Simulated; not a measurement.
Geometry relaxation, with input and output: GaSb (part 2 of 3)

The same run, continued: GaSb (slab, 16 atoms in the cell); DFT PBE+D3(BJ), scalar-relativistic, plane waves, PAW, no spin polarisation; cutoff 420 eV, 2×3×1 k-mesh, Gaussian smearing of 0.1 eV. The structure derives from an entry of the Crystallography Open Database. The input holds or restrains some coordinates. It belongs to a series of runs on one base structure; here: clean slab, lower planes held.

Geometry of the input (Å; fractional positions):
```
8.6681  0.0000  0.0000
0.0000  6.1293  0.0000
0.0000  0.0000  22.5011
Ga 0.2500  0.5000  0.3555
Ga 0.7500  0.5000  0.3555
Sb 0.5000  0.2500  0.3555
Sb 0.0000  0.2500  0.3555
Ga 0.5000  0.0000  0.4518
Ga 0.0000  0.0000  0.4518
Sb 0.7500  0.7500  0.4518
Sb 0.2500  0.7500  0.4518
Ga 0.7500  0.5000  0.5482
Ga 0.2500  0.5000  0.5482
Sb 0.0000  0.2500  0.5482
Sb 0.5000  0.2500  0.5482
Ga 0.0000  0.0000  0.6445
Ga 0.5000  0.0000  0.6445
Sb 0.2500  0.7500  0.6445
Sb 0.7500  0.7500  0.6445
```

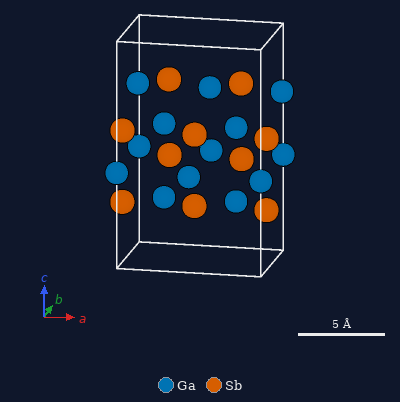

Figure 1. The geometry at step 5 of the log (spheres-only view of the cell of the calculation, with the vacuum cut short, seen slightly off an axis).

### Output, continued
```
SCF iter   1: F=—  HF=-82141.918023 eV  |F-HF|=—  |Δ(HF+E_count)|=         —  Δρ=4.62e-4  dr2=1.62e-3  ethr=1.33e-5  p=0.035 e·Å  D=5.24e-3 V/Å  ΔV_dip=-0.12 eV  dr2_dipole=1.56e-4  V_vac-E_F(+/−)=4.29/4.40 eV  ⟨swp⟩=2.0  Hψ=975  notcnv=0  defer=61
efield: sawtooth ramp at fractional position 0.9800 (handed on by an earlier solve), width 0.0400; the density the first Hamiltonian is built on has a dipole p = 0.035 e·Å; the dipole correction subtracts the counter field D = 5.24e-3 V/Å, which shifts the + side's vacuum level by -0.12 eV against the − side's; the planar-averaged density in the ramp window peaks in size at 3.2e-6 e/Å³
preconditioner: auto → LDOS  [insulator: Δε(μ)=0.308 eV  Ē_g=13.259 eV  σ=0.100 eV  W_gap=0.97  n_scr=162 (ndim 8)  ℏωp=12.9 eV  f_vac=0.573  D(μ)=0.63/eV (n_scr^D=2)  ε∞_Penn≈1.9  β→1.0]
SCF iter   2: F=—  HF=-82141.918510 eV  |F-HF|=—  |Δ(HF+E_count)|=   4.87e-4  Δρ=2.13e-4  dr2=2.95e-3  ethr=7.22e-7  p=0.045 e·Å  D=6.78e-3 V/Å  ΔV_dip=-0.15 eV  dr2_dipole=6.15e-4  V_vac-E_F(+/−)=4.26/4.41 eV  ⟨swp⟩=2.0  Hψ=992  notcnv=0  defer=61
SCF iter   3: F=—  HF=-82141.918049 eV  |F-HF|=—  |Δ(HF+E_count)|=   4.61e-4  Δρ=7.93e-5  dr2=5.46e-4  ethr=7.22e-7  p=0.033 e·Å  D=5.06e-3 V/Å  ΔV_dip=-0.11 eV  dr2_dipole=1.05e-4  V_vac-E_F(+/−)=4.30/4.41 eV  ⟨swp⟩=2.0  Hψ=847  notcnv=0  defer=61
SCF iter   4: F=—  HF=-82141.917959 eV  |F-HF|=—  |Δ(HF+E_count)|=   9.01e-5  Δρ=2.10e-5  dr2=2.28e-5  ethr=2.44e-7  p=0.036 e·Å  D=5.52e-3 V/Å  ΔV_dip=-0.12 eV  dr2_dipole=3.81e-6  V_vac-E_F(+/−)=4.28/4.41 eV  ⟨swp⟩=2.0  Hψ=845  notcnv=0  defer=61
SCF iter   5: F=—  HF=-82141.917803 eV  |F-HF|=—  |Δ(HF+E_count)|=   1.57e-4  Δρ=4.46e-6  dr2=7.83e-7  ethr=1.02e-8  p=0.037 e·Å  D=5.60e-3 V/Å  ΔV_dip=-0.13 eV  dr2_dipole=4.89e-8  V_vac-E_F(+/−)=4.28/4.41 eV  ⟨swp⟩=2.0  Hψ=767  notcnv=0  defer=61
SCF iter   6: F=-82141.917803 eV  HF=-82141.917803 eV  |F-HF|=1.25e-8  |Δ(HF+E_count)|=   7.17e-8  Δρ=1.47e-6  dr2=3.71e-8  ethr=4.46e-11  p=0.037 e·Å  D=5.61e-3 V/Å  ΔV_dip=-0.13 eV  dr2_dipole=1.76e-12  V_vac-E_F(+/−)=4.28/4.41 eV  ⟨swp⟩=16.0  Hψ=4746  notcnv=0
SCF 5 converged in 6 iterations: F = -82141.917803 eV  dr2 = 3.71e-8
relax step   5: F+E_penalty+E_count = -82141.91780260 eV  Δ(F+E_penalty+E_count) = -2.045e-3 eV  max|allowed force component| = 6.937e-3 eV/Å  Δτ_max = 0.0318 Å  (6 SCF iters, accepted)
```

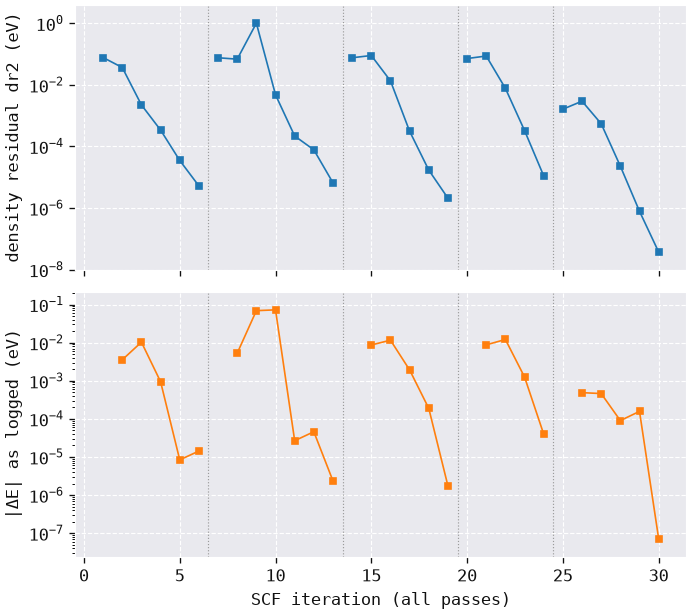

Figure 2. Convergence of the self-consistent field: density residual dr2 and size of the energy change against the SCF iteration. The dotted lines part the SCF passes of the relaxation: geometry steps, rejected trials and re-solves on a re-selected basis. The 5 passes take 5 to 7 iterations each, 30 in all.

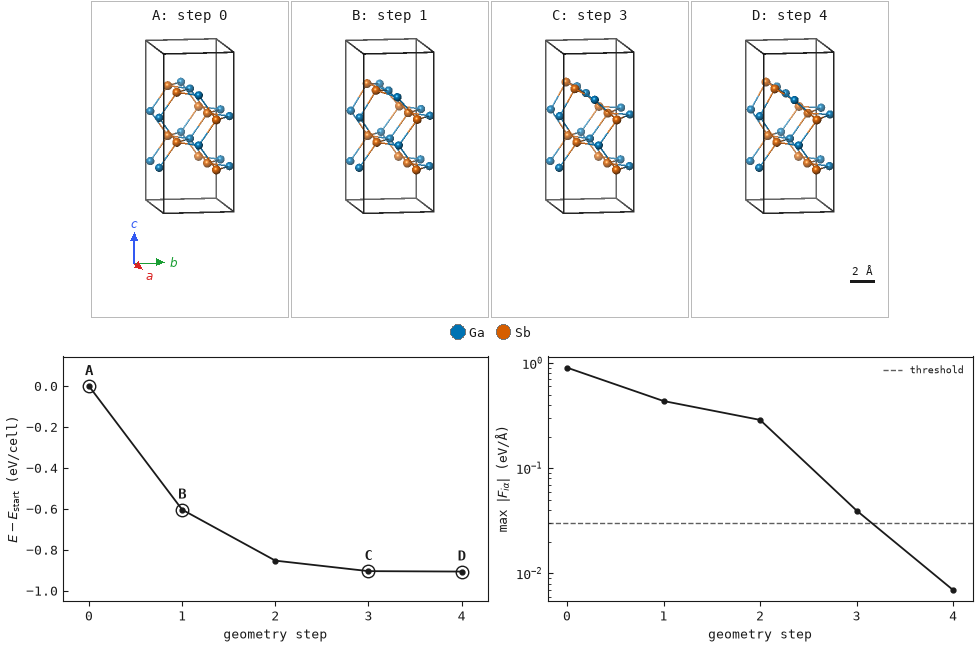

Figure 3. Frames of the restrained relaxation (ball-and-stick view of the cell of the calculation, with the vacuum cut short (origin shifted), seen slightly off an axis) above the curves, on which the letters mark them (the first geometry is step 0 here and step 1 in the log).

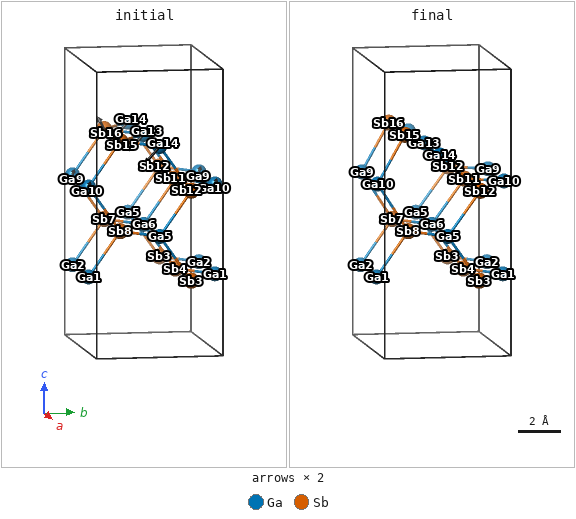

Figure 4. Before (left) and after (right) the restrained relaxation, at one scale (ball-and-stick view of the cell of the calculation, with the vacuum cut short (origin shifted), seen slightly off an axis). The black arrows give the displacements, magnified 2 times. The largest moves, 0.54 Å, are those of Ga13 and Ga14. By element the largest moves are Ga 0.54 Å, Sb 0.35 Å. The cell stays as it was. Among the contacts that change: Sb7–Ga9 2.654 → 2.743 Å, Ga10–Sb15 2.654 → 2.683 Å, Sb11–Ga13 2.654 → 2.628 Å, Ga13–Sb15 2.654 → 2.644 Å. Among the angles that change: Ga10–Sb15–Ga13 109.5° → 90.7°, Sb11–Ga13–Sb15 109.5° → 123.8°, Ga5–Sb12–Ga14 109.5° → 96.2°. Over 4 geometry steps the energy falls by 0.906 eV per cell of the calculation. The largest force component left free by the constraints goes from 0.91 to 0.0069 eV/Å. (Atoms are counted from 1 in the order of the input.)

```
WARN: The output density's exchange-correlation potential varies sharply where the density is thin. Do not read a vacuum level from v_tot or v_xc, or from such a field of the output density. On a cell that repeats whose density bears no net charge and no dipole along the vacuum's axis use v_es (v_loc + v_h of the components); under efield.dipole_correction with no amplitude use v_es + v_field, which holds any external_charges[].barrier, or the levels of the report's work_function block, which leave it out; under a non-zero efield.amplitude the vacuum is tilted and has no level; on a cell that repeats and bears such a dipole with no correction it is tilted too, and efield.dipole_correction with no amplitude gives each side of its ramp a level where efield: is served; in a cell that repeats whose density bears a net charge (total_charge, or a fill off its count) it is curved and has none; of a slab under crystal.periodic whose density bears no net charge use v_es, which has a level on each side, short of where the two are joined; of another it falls or rises all the way out and has none; of a slab beside external_charges read slab_vacuum_level instead, which it has where they leave it neutral. The grid or the basis barely resolves most such structure, and the values can differ between equally converged runs; as a rule a tighter scf.convergence.dr2_threshold does not remove it. Where the density itself ripples (under the LDA too) a higher basis.ecutwfc lessens it. The files hold the spikes' plane waves up to the density's cutoff. Files: v_tot_of_output_density and the like, and their columns of v_z.tsv (output.write_potential); v_xc_of_output_density and the like, and their columns of v_comp_z.tsv (output.write_potential_components). Measured: with its Gaussian average of σ = 0.25 Å subtracted twice, the exchange-correlation potential is over 0.1 eV at 330 of the grid points where the equally averaged density (valence and model cores) is under 1e-3 e/Å³, and 0.312 eV at the most among them, at an averaged density of 9.3e-4 e/Å³. The input density's (outcome.potential() and, of a run that writes arrays, v_tot and v_xc) is over 0.1 eV, so measured, at 328 points of its own thin density, 0.313 eV at the most. See output.write_potential in the manual, Limitations
SCF converged after 6 iterations
Free energy (F): -82141.917803 eV
Harris-Foulkes:  -82141.917803 eV  (|F-HF|=1.25e-8)
Internal energy: -82141.914627 eV  (E = F + TS)
E sigma→0 (E₀):  -82141.916215 eV
Entropy (-TS):   -0.003175 eV (-0.198 meV/atom)
Fermi energy:    0.275259 eV
Dipole field:    D = 0.005612 V/Å  (p = 0.037075 e·Å, saw-weighted, corrected)
Work function:   Φ+ = 4.2825 eV   Φ− = 4.4088 eV
Levels:          The Fermi level and band energies are counted from a zero that moves with the ramp; work functions are not
--- Per-component energies (eV) ---
  E_band       = -3727.429754
  E_kinetic    = 2573.768329
  E_local      = -155990.066601  (includes V_loc(G=0)·N_el)
  E_nonlocal   = 6289.198733
  E_hartree    = 75929.602454
  E_xc         = -1653.499204
  E_vxc        = -1223.582655  (∫ρ·V_xc dr)
  E_paw        = -52507.208684  (= ΣΔE_a)
  E_vpaw       = -7235.942081  (= ΣTr[D̂ρ^β])
  E_aug_tail   = -0.000933  (compensation charges beyond the density's cutoff)
  E_efield     = 0.000104  (sawtooth field / dipole correction)
  E_vefield    = -0.013476  (∫n·V_field dr)
  E_ewald      = 43220.057286
  E_disp       = -3.766111  (pairwise vdW)
  E_smearing   = -0.003175  (= −TS)
  E_closure    = -0.000000  (closes the sum)
  Σ components = -82141.917803   (vs F -82141.917803, Δ=0.00e0)
--- Forces (eV/Å), atoms counted from 1 ---
  atom   1  Ga     0.00000000    -0.64552489     0.96035249
  atom   2  Ga     0.00000000    -0.64552489     0.96035249
  atom   3  Sb    -0.00000000     0.02781014    -1.15631401
  atom   4  Sb    -0.00000000     0.02781014    -1.15631401
  atom   5  Ga     0.00000000     0.27765526     0.29727723
  atom   6  Ga     0.00000000     0.27765526     0.29727723
  atom   7  Sb    -0.00000000     0.33994036    -0.09336334
  atom   8  Sb    -0.00000000     0.33994036    -0.09336334
  atom   9  Ga     0.00000000    -0.00219207     0.00413987
  atom  10  Ga     0.00000000    -0.00219207     0.00413987
  atom  11  Sb    -0.00000000    -0.00179517    -0.00693683
  atom  12  Sb    -0.00000000    -0.00179517    -0.00693683
  atom  13  Ga    -0.00000000     0.00191482    -0.00081929
  atom  14  Ga    -0.00000000     0.00191482    -0.00081929
  atom  15  Sb    -0.00000000     0.00219619    -0.00429852
  atom  16  Sb    -0.00000000     0.00219619    -0.00429852
  max |Σ_I F_I| component: 7.52e-5 eV/Å
--- Band table (eV) ---
  k-point 0: bands = ["-28.5509", "-28.5508", "-28.5465", "-28.5446", "-28.5392", "-28.5376", "-28.5276", "-28.5256", "-28.5247", "-28.5246", "-28.5235", "-28.5228", "-28.5065", "-28.5051", "-28.5005", "-28.5002", "-28.4879", "-28.4837", "-28.4742", "-28.4732", "-28.2423", "-28.2390", "-28.2235", "-28.2224", "-28.1982", "-28.1967", "-28.1894", "-28.1892", "-28.1759", "-28.1743", "-28.0854", "-28.0823", "-28.0777", "-28.0763", "-27.9881", "-27.9879", "-27.9624", "-27.9612", "-27.9431", "-27.9413", "-14.9386", "-14.9320", "-14.9038", "-14.8998", "-14.8892", "-14.8872", "-14.8851", "-14.8843", "-14.8636", "-14.8574", "-14.8503", "-14.8479", "-14.8191", "-14.8150", "-14.8097", "-14.7968", "-14.7928", "-14.7907", "-14.7751", "-14.7745", "-14.7715", "-14.7714", "-14.7657", "-14.7644", "-14.7590", "-14.7564", "-14.7500", "-14.7495", "-14.7433", "-14.7416", "-14.6943", "-14.6855", "-14.6849", "-14.6734", "-14.6732", "-14.6528", "-14.6400", "-14.6351", "-14.6309", "-14.6227", "-10.7911", "-9.9268", "-9.3743", "-9.3069", "-8.9871", "-8.6443", "-8.6320", "-8.4726", "-6.2354", "-6.0295", "-5.9533", "-5.4499", "-5.3805", "-5.3433", "-3.8773", "-2.9203", "-2.7752", "-2.5069", "-2.4876", "-2.2728", "-2.0383", "-1.9613", "-1.9587", "-1.6844", "-1.6609", "-1.2275", "-1.0380", "-1.0010", "-0.3493", "-0.3068", "-0.2633", "0.1380", "0.4891", "0.6290", "0.9879", "1.4102", "1.5506", "1.7362", "1.8924", "1.9885", "2.4426", "2.5303", "2.5519", "2.6086", "3.0193", "3.0864", "3.5057", "3.5301", "3.8292", "4.0852", "4.2683", "4.3801", "4.5560", "4.5644", "4.8467"]
  k-point 1: bands = ["-28.5509", "-28.5508", "-28.5465", "-28.5446", "-28.5390", "-28.5376", "-28.5276", "-28.5259", "-28.5247", "-28.5246", "-28.5235", "-28.5227", "-28.5065", "-28.5051", "-28.5005", "-28.5002", "-28.4879", "-28.4837", "-28.4742", "-28.4731", "-28.2423", "-28.2390", "-28.2235", "-28.2224", "-28.1982", "-28.1967", "-28.1894", "-28.1892", "-28.1759", "-28.1743", "-28.0854", "-28.0823", "-28.0777", "-28.0763", "-27.9881", "-27.9878", "-27.9624", "-27.9612", "-27.9431", "-27.9413", "-14.9401", "-14.9307", "-14.9041", "-14.8997", "-14.8888", "-14.8872", "-14.8845", "-14.8841", "-14.8637", "-14.8571", "-14.8504", "-14.8479", "-14.8171", "-14.8113", "-14.8111", "-14.7928", "-14.7923", "-14.7874", "-14.7780", "-14.7780", "-14.7734", "-14.7711", "-14.7689", "-14.7650", "-14.7589", "-14.7564", "-14.7500", "-14.7491", "-14.7429", "-14.7421", "-14.6961", "-14.6866", "-14.6862", "-14.6747", "-14.6733", "-14.6532", "-14.6398", "-14.6349", "-14.6307", "-14.6224", "-10.4440", "-9.7402", "-9.4554", "-9.2836", "-9.2351", "-9.1582", "-8.6094", "-8.4199", "-6.0174", "-6.0145", "-5.9222", "-5.7468", "-5.5187", "-5.3011", "-4.4090", "-3.2155", "-2.6437", "-2.5489", "-2.3619", "-2.1929", "-1.9309", "-1.6384", "-1.5946", "-1.5371", "-1.4358", "-1.0291", "-0.9175", "-0.7996", "-0.6338", "-0.5126", "-0.3269", "-0.0865", "0.4455", "0.4604", "1.0839", "1.2533", "1.4330", "1.9879", "2.0905", "2.2961", "2.3792", "2.7678", "2.9152", "3.1243", "3.1537", "3.6551", "3.7963", "3.9329", "4.2297", "4.2593", "4.4587", "4.5790", "4.7136", "4.9348", "5.0997"]
```

Time and hardware: a run of the PBE+D3(BJ) relaxation behind this (16 atoms in its input) needed 36 s of wall time on 4 threads of AMD EPYC 9R45 (Zen 5), with a peak memory of 2.6 GiB. Command: `dft run input.yaml --threads 4 --pin off --max-ram 10240MiB --backend cpu --events-out ev --progress --plain --runs-dir out`. The host was shared, so the time is rough. The program was a development build.
